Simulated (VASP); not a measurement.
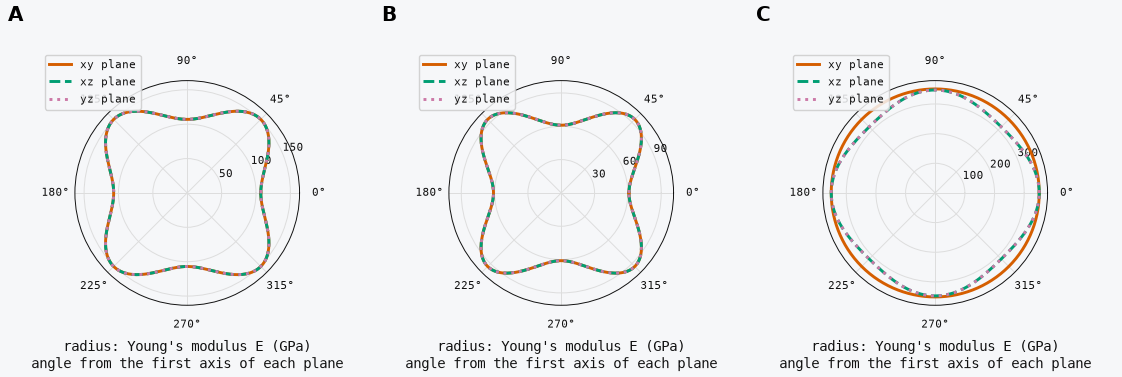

Each panel shows the Young's modulus as a function of direction in the xy, xz and yz planes for one of these solids: AlN, P6_3mc (No. 186), 10.4 Å³/atom; GaP, F-43m (No. 216), 20.2 Å³/atom; InP, F-43m (No. 216), 25.7 Å³/atom.

How it was computed, with VASP 6.6.1: plane-wave DFT, no spin polarisation; elastic constants in Voigt order on the axes of the given cell. Level: r2SCAN.

### Which panel belongs to which solid?

A is GaP (E along x, y, z: 107, 107, 107 GPa); B is InP (E along x, y, z: 61, 61, 61 GPa); C is AlN (E along x, y, z: 351, 351, 347 GPa).

Cost: 3 timed runs behind this (r2SCAN elastic-constant; inputs of 2 to 4 atoms) took 49 to 73 min of wall time each, on one MPI rank of various Intel Xeon processors. The hosts were shared, so the times are rough.
